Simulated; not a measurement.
# Energy of C along a shift of atoms along one path

System: C (Pmma, 4 atoms in the cell).
Method: DFT PBE+D3(BJ), scalar-relativistic, plane waves, PAW, PAW set soft_1, no spin polarisation.

The 5 runs differ only in the geometry, by a shift of atoms along one path in a fixed cell. The shift s is measured from run 3: C2 moves along the Cartesian direction (0.00, 1.00, 0.00), and C1, C3 and C4 with it in fixed proportion. The structure derives from a Materials Project entry.

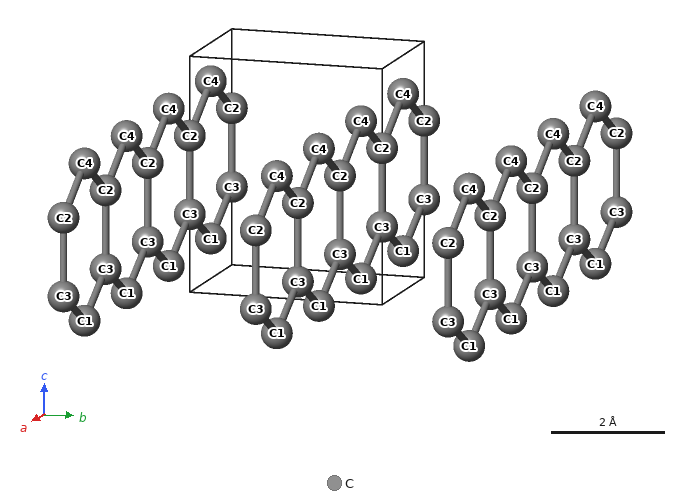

Figure 1. The structure of run 3 (ball-and-stick view of the cell of the calculation, repeated 4 × 2 × 1, seen slightly off an axis; atoms are numbered from 1 in the order of the input). An atom can appear more than once, as a periodic image.

### Input of run 3
```yaml
crystal:
  lattice:
    - [-2.4646600698, 0.0, 0.0]
    - [0.0, 0.0, -3.5719696368]
    - [0.0, -4.2689164642, 0.0]
  atoms:
    - { symbol: C, position: [0.5, 0.0, 0.1694776845] }
    - { symbol: C, position: [0.0, 0.0, 0.6638556489] }
    - { symbol: C, position: [0.0, 0.0, 0.3305223155] }
    - { symbol: C, position: [0.5, 0.0, 0.8361443511] }
basis:
  ecutwfc: 520.0
kpoints:
  mp_grid: { grid: [18, 12, 10] }
hamiltonian:
  xc: pbe
  pseudopotentials: { kind: paw, paw: { folder: soft_1 } }
  dispersion: d3bj
scf:
  occupations: { method: gaussian, width: 0.15 }
output:
  forces: true
  stress: true
  eigenvalues: true
```

Command:
```bash
dft run input.yaml --threads 2 --pin off --max-ram 4096MiB --backend cpu --events-out ev --progress --plain --runs-dir out
```

Lattice vectors (Å) and fractional positions of run 3:
```
  -2.464660    0.000000    0.000000
   0.000000    0.000000   -3.571970
   0.000000   -4.268916    0.000000
C   0.500000  0.000000  0.169478
C   0.000000  0.000000  0.663856
C   0.000000  0.000000  0.330522
C   0.500000  0.000000  0.836144
```

Run 2 differs from it as follows:
```diff
-    - { symbol: C, position: [0.5, 0.0, 0.1694776845] }
-    - { symbol: C, position: [0.0, 0.0, 0.6638556489] }
-    - { symbol: C, position: [0.0, 0.0, 0.3305223155] }
-    - { symbol: C, position: [0.5, 0.0, 0.8361443511] }
+    - { symbol: C, position: [0.5, 0.0, 0.17509972] }
+    - { symbol: C, position: [0.0, 0.0, 0.6694776845] }
+    - { symbol: C, position: [0.0, 0.0, 0.32490028] }
+    - { symbol: C, position: [0.5, 0.0, 0.8305223155] }
```

### Results, with one run withheld

| run | shift s of C2 (Å) | free energy per atom, from the lowest run given (meV) | pressure (GPa) | force along the path (eV/Å) |
| --- | --- | --- | --- | --- |
| 1 | −0.0360 | 65.93 | 2.15 | 14.127 |
| 2 | −0.0240 | ? | ? | ? |
| 3 | 0.0000 | 0.00 | 0.11 | 0.008 |
| 4 | 0.0120 | 7.91 | 0.36 | −5.321 |
| 5 | 0.0240 | 32.13 | 1.15 | −10.865 |

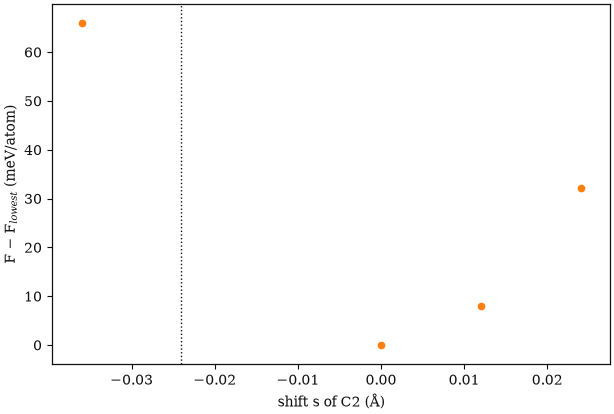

Figure 2. Free energy per atom of the runs given; the dotted line marks run 2.

Fit the runs given and predict run 2.

A quadratic polynomial in the coordinate, fitted to the 4 runs given, misses them by at most 0.34 meV per atom. With x = s − 0.0000, it reads F = −0.22652 + 70.191 x + 53014 x² (meV per atom). At run 2 it gives 28.62 meV per atom, and the run itself gives 30.00. The slope of the fit gives a force −dF/ds of 9.898 eV/Å along the path (summed over the atoms that move), and the printed forces give 9.770 eV/Å. The fit has its minimum at s = −0.0007 Å. The fit misses that run by 1.38 meV per atom.

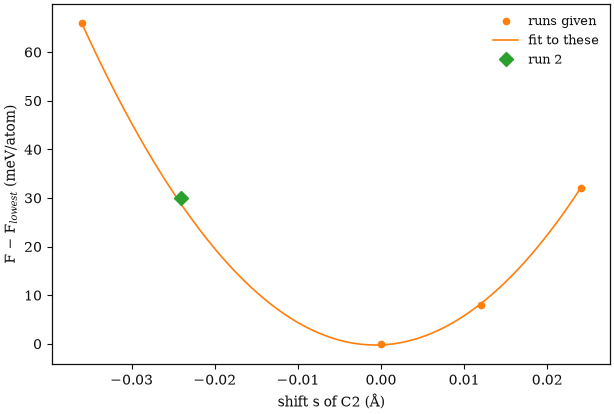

Figure 3. The fit and the withheld run.

### Output, shortened to warnings, some set-up lines, iterations and results (run 2)
```
Basis set: ecut = 520 eV, 1007 PW (Γ), exchange–correlation on 40×54×64 points (8 copies of the dense FFT grid, shifted against one another)
Symmetry: 8 space group operations
k-points: 420 of 2160
Initial density: superposition of atomic densities (chi_scale 0.1, normalization cell)
[...]
SCF iter   1: F=—  HF=-1006.397276 eV  |F-HF|=—  |Δ(HF+E_count)|=         —  Δρ=1.25e-1  dr2=5.21e0  ethr=3.10e-3  ⟨swp⟩=5.4  Hψ=28708  notcnv=0
SCF iter   2: F=—  HF=-1005.117022 eV  |F-HF|=—  |Δ(HF+E_count)|=    1.28e0  Δρ=7.36e-2  dr2=2.19e0  ethr=3.10e-3  ⟨swp⟩=2.6  Hψ=13083  notcnv=0
SCF iter   3: F=—  HF=-1004.158840 eV  |F-HF|=—  |Δ(HF+E_count)|=   9.58e-1  Δρ=7.69e-3  dr2=1.12e-2  ethr=3.10e-3  ⟨swp⟩=3.4  Hψ=13785  notcnv=0
SCF iter   4: F=—  HF=-1004.169236 eV  |F-HF|=—  |Δ(HF+E_count)|=   1.04e-2  Δρ=8.36e-4  dr2=2.31e-4  ethr=7.02e-5  ⟨swp⟩=2.4  Hψ=11083  notcnv=0
SCF iter   5: F=—  HF=-1004.169493 eV  |F-HF|=—  |Δ(HF+E_count)|=   2.57e-4  Δρ=1.29e-4  dr2=6.48e-6  ethr=1.44e-6  ⟨swp⟩=2.2  Hψ=8257  notcnv=0
SCF iter   6: F=—  HF=-1004.169493 eV  |F-HF|=—  |Δ(HF+E_count)|=   1.31e-7  Δρ=1.70e-5  dr2=4.34e-8  ethr=6.25e-10  ⟨swp⟩=6.3  Hψ=34865  notcnv=0
SCF iter   7: F=-1004.169493 eV  HF=-1004.169493 eV  |F-HF|=1.40e-9  |Δ(HF+E_count)|=   1.79e-7  Δρ=2.52e-6  dr2=1.40e-9  ethr=2.71e-10  ⟨swp⟩=2.7  Hψ=19225  notcnv=0
SCF 1 converged in 7 iterations: F = -1004.169493 eV  dr2 = 1.40e-9
SCF converged after 7 iterations
Free energy (F): -1004.169493 eV
Harris-Foulkes:  -1004.169493 eV  (|F-HF|=1.40e-9)
Internal energy: -1004.168769 eV  (E = F + TS)
E sigma→0 (E₀):  -1004.169131 eV
Entropy (-TS):   -0.000724 eV (-0.181 meV/atom)
Fermi energy:    6.344248 eV
--- Per-component energies (eV) ---
  E_band       = -44.768244
  E_kinetic    = 354.401139
  E_local      = -656.238809  (includes V_loc(G=0)·N_el)
  E_nonlocal   = 94.009676
  E_hartree    = 212.949140
  E_xc         = -187.889914
  E_vxc        = -231.374855  (∫ρ·V_xc dr)
  E_paw        = -400.482826  (= ΣΔE_a)
  E_vpaw       = -31.464229  (= ΣTr[D̂ρ^β])
  E_aug_tail   = 0.000003  (compensation charges beyond the density's cutoff)
  E_ewald      = -420.337352
  E_disp       = -0.579826  (pairwise vdW)
  E_smearing   = -0.000724  (= −TS)
  E_closure    = -0.000000  (closes the sum)
  Σ components = -1004.169493   (vs F -1004.169493, Δ=0.00e0)
--- Forces (eV/Å), atoms counted from 1 ---
  atom   1  C      0.00000000     3.40992745     0.00000000
  atom   2  C      0.00000000     1.47525195     0.00000000
  atom   3  C      0.00000000    -3.40992745     0.00000000
  atom   4  C      0.00000000    -1.47525195     0.00000000
  max |Σ_I F_I| component: 0.00e0 eV/Å
--- Stress (GPa, compression-positive) ---
        6.263420       0.000000       0.000000
        0.000000      -3.148865       0.000000
        0.000000       0.000000       0.004539
  P = ⅓ Tr σ = 1.0397 GPa (10.397 kbar)
```

Cost: 5 timed runs behind this (PBE+D3(BJ) single point; inputs of 4 atoms) took 8.7 to 9.4 s of wall time each (median 9.1 s), on 2 threads of Arm Neoverse V1. The hosts were shared, so the times are rough. The program was a development build.
